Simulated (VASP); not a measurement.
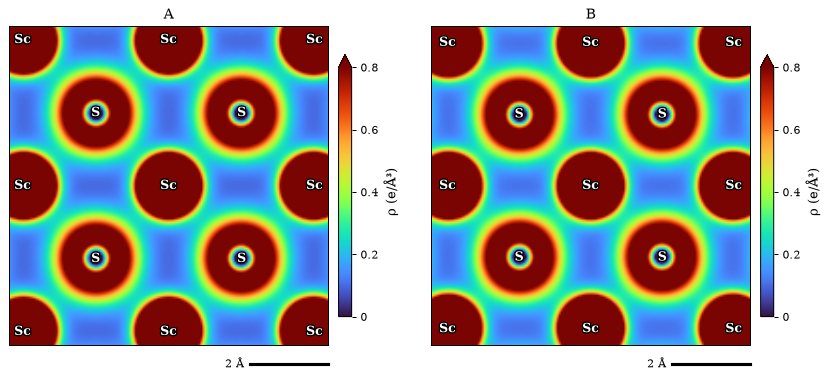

ScS. The valence pseudo-density of two cells that differ in size, on the (101) plane of each (indices in the axes of the calculation cell), at one length scale and on one colour scale: A has 18.3 Å³ an atom and B 17.2.

These are results of Kohn-Sham DFT of a periodic cell, PBE, VASP PAW PBE potentials, recommended (VASP 6.6.1), not measurements.

The density is the valence pseudo-density of a PAW calculation; it isn't the true density close to the nuclei.

The larger cell:

```cif
data_structure
_symmetry_space_group_name_H-M 'P 1'
_symmetry_Int_Tables_number 1
_cell_length_a 3.7246
_cell_length_b 3.7246
_cell_length_c 3.7246
_cell_angle_alpha 60.000
_cell_angle_beta 60.000
_cell_angle_gamma 60.000
_cell_volume 36.53
loop_
_atom_site_label
_atom_site_type_symbol
_atom_site_fract_x
_atom_site_fract_y
_atom_site_fract_z
_atom_site_occupancy
Sc1 Sc 0.50000 0.50000 0.50000 1
S1 S 0.00000 0.00000 0.00000 1
```

The smaller cell: a = 3.653 Å, b = 3.653 Å, c = 3.653 Å, α = 60.00°, β = 60.00°, γ = 60.00°.

**What changes from the larger cell to the smaller?**

From the larger cell to the smaller, the shortest Sc–S contact goes from 2.63 to 2.58 Å, and the density at its midpoint from 0.28 to 0.31 e/Å³; the pressure goes from −2.5 to 3.4 GPa.

Timing: of two timed runs behind this (PBE single point; inputs of 2 atoms), the shorter took 32 s of wall time and the longer 34 s, on one MPI rank of Intel Xeon Platinum 8488C (Sapphire Rapids). Launch command: `mpirun -np 1 vasp_std > vasp.out`. The hosts were shared, so the times are rough.
